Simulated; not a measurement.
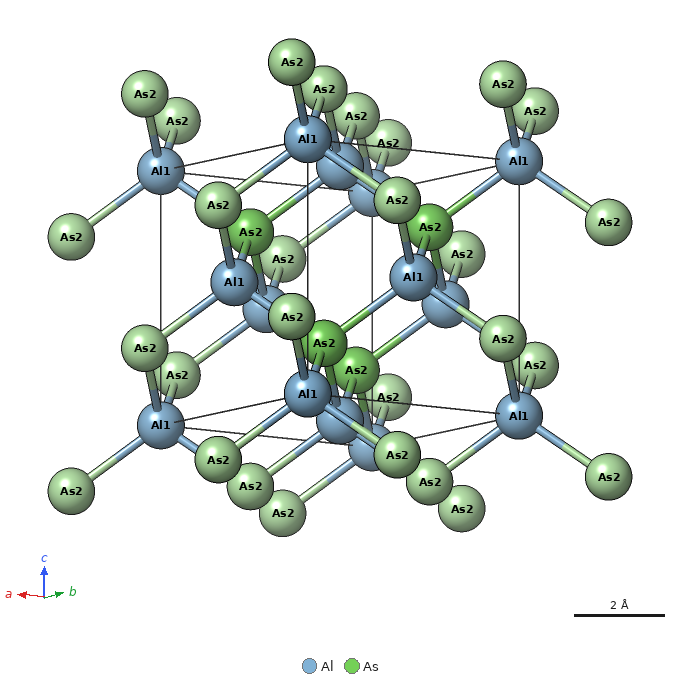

The input geometry of run A (ball-and-stick view of the cell 4 times as large as that of the calculation, set on its symmetry axes, seen at an oblique angle; neighbours outside the cell are drawn fainter; atoms are numbered from 1 in the order of the input). An atom can appear more than once, as a periodic image. Near neighbours in the periodic cell (some may lie outside the picture): Al has 4 As at 2.48 Å; As has 4 Al at 2.48 Å.

## AlAs: a changed input and its effect

System: AlAs (2 atoms in the cell).
Method of run A: DFT PBE, scalar-relativistic, plane waves, PAW, no spin polarisation.

The structure derives from an entry of the Crystallography Open Database. Text and figures count atoms from 1; the logs count them from 0 in places.

### Input, run A
```yaml
crystal:
  lattice:
    - [0.0, 2.8642887511, 2.8642887511]
    - [2.8642887511, 0.0, 2.8642887511]
    - [2.8642887511, 2.8642887511, 0.0]
  atoms:
    - { symbol: Al, position: [0.0, 0.0, 0.0] }
    - { symbol: As, position: [0.75, 0.75, 0.75] }
basis:
  ecutwfc: 420
  ecutrho_ratio: 4
kpoints:
  mp_grid: { grid: [10, 10, 10] }
hamiltonian:
  xc: pbe
scf:
  occupations: { method: gaussian, width: 0.05 }
output:
  forces: true
  stress: true
  eigenvalues: true
```

Command:
```bash
dft run input.yaml --threads 2 --pin off --max-ram 2662MiB --backend cpu --events-out ev --progress --plain --runs-dir out
```

Hardware: 2 threads of Arm Neoverse V2, 24 GiB of memory available, shared host.

### Output, shortened to warnings, some set-up lines, iterations and results (run A)
```
Basis set: ecut = 420 eV, 941 PW (Γ), exchange–correlation on 60×60×60 points (8 copies of the dense FFT grid, shifted against one another)
Symmetry: 24 space group operations
k-points: 47 of 1000 (time reversal used)
Initial density: superposition of atomic densities (neutral atoms: chi_scale 0, normalization atom), corrected by the library's trained network
[...]
SCF iter   1: F=—  HF=-5394.616778 eV  |F-HF|=—  |Δ(HF+E_count)|=         —  Δρ=1.82e-3  dr2=2.95e-3  ethr=1.77e-3  ⟨swp⟩=5.6  Hψ=3704  notcnv=0
SCF iter   2: F=—  HF=-5394.615770 eV  |F-HF|=—  |Δ(HF+E_count)|=   1.01e-3  Δρ=5.50e-4  dr2=1.43e-4  ethr=1.64e-5  ⟨swp⟩=1.8  Hψ=1088  notcnv=0
SCF iter   3: F=—  HF=-5394.615812 eV  |F-HF|=—  |Δ(HF+E_count)|=   4.25e-5  Δρ=2.22e-4  dr2=1.84e-5  ethr=7.97e-7  ⟨swp⟩=1.8  Hψ=728  notcnv=0
SCF iter   4: F=—  HF=-5394.615830 eV  |F-HF|=—  |Δ(HF+E_count)|=   1.74e-5  Δρ=3.12e-5  dr2=2.53e-7  ethr=1.02e-7  ⟨swp⟩=2.0  Hψ=799  notcnv=0
SCF iter   5: F=-5394.615830 eV  HF=-5394.615830 eV  |F-HF|=3.43e-8  |Δ(HF+E_count)|=   3.14e-7  Δρ=5.19e-6  dr2=1.26e-8  ethr=1.41e-9  ⟨swp⟩=2.0  Hψ=1034  notcnv=0
SCF iter   6: F=-5394.615830 eV  HF=-5394.615830 eV  |F-HF|=9.94e-10  |Δ(HF+E_count)|=   1.02e-8  Δρ=1.30e-6  dr2=5.43e-10  ethr=6.97e-11  ⟨swp⟩=2.0  Hψ=2019  notcnv=0
SCF 1 converged in 6 iterations: F = -5394.615830 eV  dr2 = 5.43e-10
SCF converged after 6 iterations
Free energy (F): -5394.615830 eV
Harris-Foulkes:  -5394.615830 eV  (|F-HF|=9.94e-10)
Internal energy: -5394.615830 eV  (E = F + TS)
E sigma→0 (E₀):  -5394.615830 eV
Fermi energy:    6.734104 eV
--- Per-component energies (eV) ---
  E_band       = -272.606750
  E_kinetic    = 125.773152
  E_local      = -2141.064797  (includes V_loc(G=0)·N_el)
  E_nonlocal   = -660.043385
  E_hartree    = 1141.502790
  E_xc         = -118.637674
  E_vxc        = -107.833127  (∫ρ·V_xc dr)
  E_paw        = -2303.040463  (= ΣΔE_a)
  E_vpaw       = 227.555886  (= ΣTr[D̂ρ^β])
  E_aug_tail   = 0.000007  (compensation charges beyond the density's cutoff)
  E_ewald      = -1439.105460
  E_smearing   = -0.000000  (= −TS)
  E_closure    = -0.000000  (closes the sum)
  Σ components = -5394.615830   (vs F -5394.615830, Δ=0.00e0)
--- Forces (eV/Å), atoms counted from 1 ---
  atom   1  Al    -0.00000000     0.00000000     0.00000000
  atom   2  As     0.00000000    -0.00000000    -0.00000000
  max |Σ_I F_I| component: 1.56e-16 eV/Å
--- Stress (GPa, compression-positive) ---
       -0.003045       0.000000      -0.000000
        0.000000      -0.003045       0.000000
        0.000000       0.000000      -0.003045
  P = ⅓ Tr σ = -0.0030 GPa (-0.030 kbar)
```

For run B the input was changed thus:
```diff
+  mixing: { algorithm: anderson, beta: 0.001, ndim: 1 }
+  max_iter: 100
-  eigenvalues: true
```

What does this change do to the results?

Both reach the same energy, so the change doesn't alter the result. The SCF takes 36 iterations against 6.

### Output, shortened to warnings, some set-up lines, iterations and results (run B)
```
Basis set: ecut = 420 eV, 941 PW (Γ), exchange–correlation on 60×60×60 points (8 copies of the dense FFT grid, shifted against one another)
Symmetry: 24 space group operations
k-points: 47 of 1000 (time reversal used)
Initial density: superposition of atomic densities (neutral atoms: chi_scale 0, normalization atom), corrected by the library's trained network
[...]
SCF iter   1: F=—  HF=-5394.616778 eV  |F-HF|=—  |Δ(HF+E_count)|=         —  Δρ=1.82e-3  dr2=2.95e-3  ethr=1.77e-3  ⟨swp⟩=5.6  Hψ=3704  notcnv=0
SCF iter   2: F=—  HF=-5394.616478 eV  |F-HF|=—  |Δ(HF+E_count)|=   3.00e-4  Δρ=1.79e-3  dr2=2.99e-3  ethr=1.64e-5  ⟨swp⟩=1.3  Hψ=1005  notcnv=0
SCF iter   3: F=—  HF=-5394.616476 eV  |F-HF|=—  |Δ(HF+E_count)|=   1.73e-6  Δρ=1.79e-3  dr2=2.99e-3  ethr=1.64e-5  ⟨swp⟩=1.0  Hψ=611  notcnv=0
SCF iter   4: F=—  HF=-5394.616474 eV  |F-HF|=—  |Δ(HF+E_count)|=   1.83e-6  Δρ=1.79e-3  dr2=2.98e-3  ethr=1.64e-5  ⟨swp⟩=1.0  Hψ=611  notcnv=0
SCF iter   5: F=—  HF=-5394.616472 eV  |F-HF|=—  |Δ(HF+E_count)|=   1.68e-6  Δρ=1.79e-3  dr2=2.98e-3  ethr=1.64e-5  ⟨swp⟩=1.0  Hψ=611  notcnv=0
[... 27 lines ...]
SCF iter  33: F=—  HF=-5394.615950 eV  |F-HF|=—  |Δ(HF+E_count)|=   4.83e-4  Δρ=5.99e-4  dr2=2.75e-4  ethr=5.56e-6  ⟨swp⟩=2.3  Hψ=5505  notcnv=0
SCF iter  34: F=—  HF=-5394.615831 eV  |F-HF|=—  |Δ(HF+E_count)|=   1.19e-4  Δρ=1.92e-5  dr2=1.43e-7  ethr=1.53e-6  ⟨swp⟩=2.7  Hψ=3100  notcnv=0
SCF iter  35: F=-5394.615830 eV  HF=-5394.615830 eV  |F-HF|=2.04e-9  |Δ(HF+E_count)|=   5.46e-7  Δρ=2.04e-6  dr2=1.51e-9  ethr=5.56e-10  ⟨swp⟩=2.1  Hψ=2026  notcnv=0
SCF iter  36: F=-5394.615830 eV  HF=-5394.615830 eV  |F-HF|=2.05e-9  |Δ(HF+E_count)|=  1.82e-12  Δρ=2.04e-6  dr2=1.51e-9  ethr=8.39e-12  ⟨swp⟩=1.0  Hψ=2021  notcnv=0
SCF 1 converged in 36 iterations: F = -5394.615830 eV  dr2 = 1.51e-9
SCF converged after 36 iterations
Free energy (F): -5394.615830 eV
Harris-Foulkes:  -5394.615830 eV  (|F-HF|=2.05e-9)
Internal energy: -5394.615830 eV  (E = F + TS)
E sigma→0 (E₀):  -5394.615830 eV
Fermi energy:    6.734090 eV
--- Per-component energies (eV) ---
  E_band       = -272.608444
  E_kinetic    = 125.773176
  E_local      = -2141.065550  (includes V_loc(G=0)·N_el)
  E_nonlocal   = -660.044243
  E_hartree    = 1141.503497
  E_xc         = -118.637706
  E_vxc        = -107.833157  (∫ρ·V_xc dr)
  E_paw        = -2303.039551  (= ΣΔE_a)
  E_vpaw       = 227.555719  (= ΣTr[D̂ρ^β])
  E_aug_tail   = 0.000007  (compensation charges beyond the density's cutoff)
  E_ewald      = -1439.105460
  E_smearing   = -0.000000  (= −TS)
  E_closure    = -0.000000  (closes the sum)
  Σ components = -5394.615830   (vs F -5394.615830, Δ=0.00e0)
--- Forces (eV/Å), atoms counted from 1 ---
  atom   1  Al    -0.00000000     0.00000000     0.00000000
  atom   2  As     0.00000000    -0.00000000     0.00000000
  max |Σ_I F_I| component: 1.35e-16 eV/Å
--- Stress (GPa, compression-positive) ---
       -0.003125       0.000000      -0.000000
        0.000000      -0.003125       0.000000
       -0.000000       0.000000      -0.003125
  P = ⅓ Tr σ = -0.0031 GPa (-0.031 kbar)
```

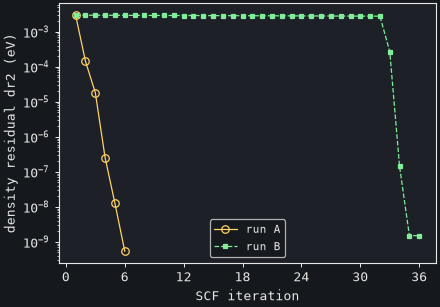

Convergence of the two runs: density residual dr2 against the SCF iteration. Run A takes 6 iterations in all, and run B takes 36.

### The two runs side by side

| quantity | run A | run B |
| --- | --- | --- |
| outcome | converged | converged |
| free energy per atom (eV) | −2697.3079 | −2697.3079 |
| gap on the mesh (eV) | 1.50 | 1.50 |
| pressure (GPa) | 0.00 | 0.00 |
| largest force (eV/Å) | 0.000 | 0.000 |
| SCF iterations | 6 | 36 |
| irreducible k-points | 47 | 47 |
| plane waves at Γ | 941 | 941 |
| wall time (shared host) | 1.3 s | 5.6 s |

For run B: A setting was made wrong on purpose: mixing far too weak (`scf.mixing`). It hardly changed the energy here: the run converged to that of the sound run within 1 meV per atom.
